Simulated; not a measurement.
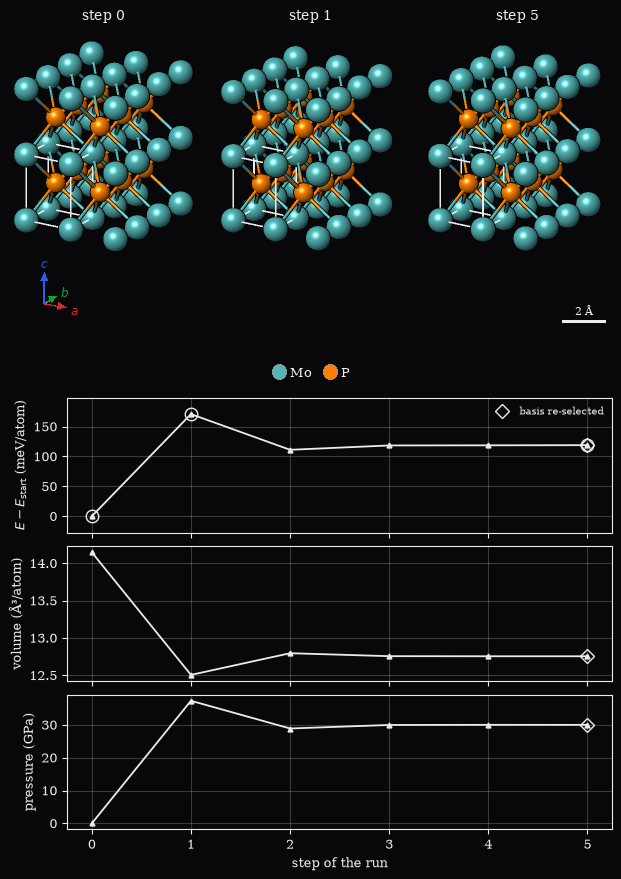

Frames of a relaxation of solid MoP (set up in P-6m2), marked on the history of the run. The picture is a ball-and-stick view of the cell of the calculation, repeated 2 × 3 × 2 with one cell outlined, seen slightly off an axis.

Case: relaxed at 30 GPa.

All numbers below come from DFT PBEsol, scalar-relativistic, plane waves, PAW. (plane-wave cutoff 420 eV; k-point mesh 18 × 18 × 14; occupations fermi dirac; smearing width 0.15 eV; target pressure 30 GPa; no spin polarisation; cell and atoms relaxed; force threshold 0.001 eV/Å; at most 60 steps)

Describe the path.

Answer. No atom moves by more than 0.005 Å relative to the cell. Cell: a = b 3.209 → 3.077 Å (−4.1 %), c 3.172 → 3.112 Å (−1.9 %). Volume −9.8 %. Near-neighbour distances that change, for instance: Mo–Mo 3.209 → 3.077 Å, Mo–P 2.439 → 2.361 Å. The space group stays P-6m2 (No. 187). After 4 accepted moves (5 points after the start) the energy has risen by 119 meV per atom. With the target pressure of 30 GPa, the enthalpy E + pV changes by −142 meV per atom. All forces vanish by symmetry, so only the cell relaxes. The pressure goes from 0.00 to 29.99 GPa. The SCF was repeated once at an unchanged geometry on a basis and grid sized afresh for the cell, which shifted the energy by 0.3 meV per atom at most. The run took 71 s on 1 thread of Intel(R) Xeon(R) Platinum 8259CL CPU @ 2.50GHz (Skylake/Cascade Lake) (shared host), peak memory 0.51 GiB. Energy changes below include the shifts from bases selected anew. From step 0 to 1: volume −11.6 %, energy +171 meV per atom. From step 1 to 5: volume +2.0 %, energy −52.0 meV per atom.

```json
{"step": "0", "E − E(0), meV/atom": "0.00", "pressure, GPa": "0.00", "volume, Å³/atom": "14.146", "note": ""}
{"step": "1", "E − E(0), meV/atom": "170.82", "pressure, GPa": "37.33", "volume, Å³/atom": "12.505", "note": ""}
{"step": "2", "E − E(0), meV/atom": "111.10", "pressure, GPa": "28.89", "volume, Å³/atom": "12.795", "note": ""}
{"step": "3", "E − E(0), meV/atom": "118.38", "pressure, GPa": "29.96", "volume, Å³/atom": "12.756", "note": ""}
{"step": "4", "E − E(0), meV/atom": "118.59", "pressure, GPa": "30.00", "volume, Å³/atom": "12.755", "note": ""}
{"step": "5", "E − E(0), meV/atom": "118.86", "pressure, GPa": "29.99", "volume, Å³/atom": "12.755", "note": "same geometry, new basis"}
```
